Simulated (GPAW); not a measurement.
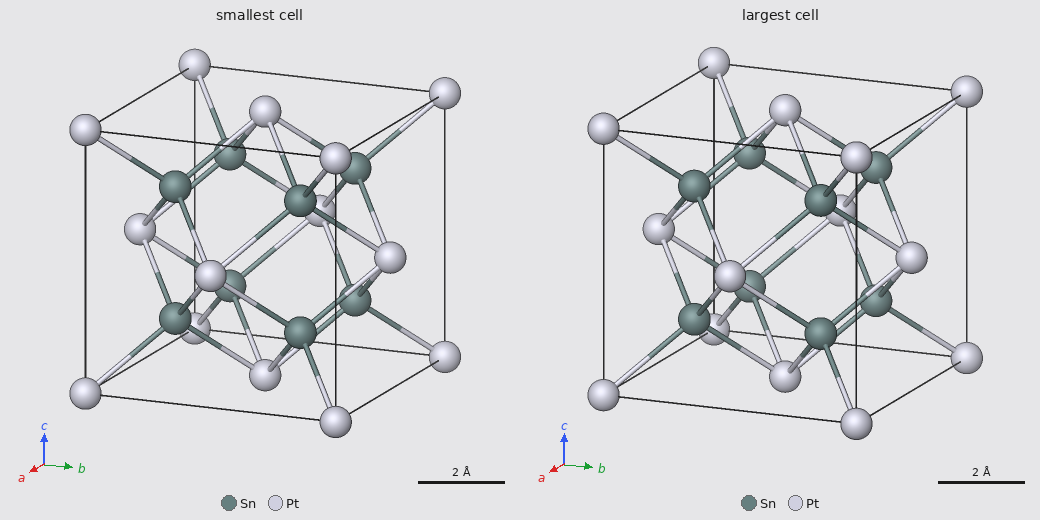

Sn2Pt, fluorite (CaF₂ type), space group Fm-3m (No. 225), relaxed (cell and atoms, zero pressure) with five choices of dispersion term on top of PBEsol; the smallest and the largest of the relaxed conventional cells are drawn to one scale (sticks follow a distance rule). The start was a structure as deposited in the Crystallography Open Database.

Alike in all runs: GPAW 26.7.0; functional PBEsol; potentials PAW data sets generated in the run's folder for this functional; cutoff 600 eV; k mesh 7 × 7 × 7 on the run's cell of 3 atoms; occupations fermi-dirac, width 0.05 eV; no spin polarisation; no spin-orbit coupling. All runs are metallic.

```tsv
level	volume (Å³/atom)	a (Å)
none	22.36	6.449
D3(BJ)	21.66	6.382
D4	?	?
D3	21.87	6.403
D3(BJ)-ATM	21.76	6.392
```

Fill in the row of D4.

Volume 21.96 Å³/atom; a 6.411 Å. That is between D3 and none in volume.

Order the levels by the relaxed volume, smallest first.

D3(BJ) (21.66 Å³/atom), D3(BJ)-ATM (21.76 Å³/atom), D3 (21.87 Å³/atom), D4 (21.96 Å³/atom), none (22.36 Å³/atom). Rows within a few tenths of a per cent can't be told apart.

Caveat: the grids may change between steps; pairwise dispersion terms can overbind metals strongly; spin-orbit coupling is left out, which matters for Pt, if less for volumes and forces than for levels.

Time and hardware: 5 timed runs behind this (inputs of 3 atoms) took 1.7 to 3.3 min of wall time each (median 1.8 min), on one thread of Arm Neoverse V1. Of these: PBEsol+D3 cell relaxation, 1.7 min; PBEsol cell relaxation, 1.8 min; PBEsol+D3(BJ) cell relaxation, 1.9 min; PBEsol+D4 cell relaxation, 3.3 min. The times give a sense of scale, and aren't a controlled comparison. The hosts were shared with other jobs.
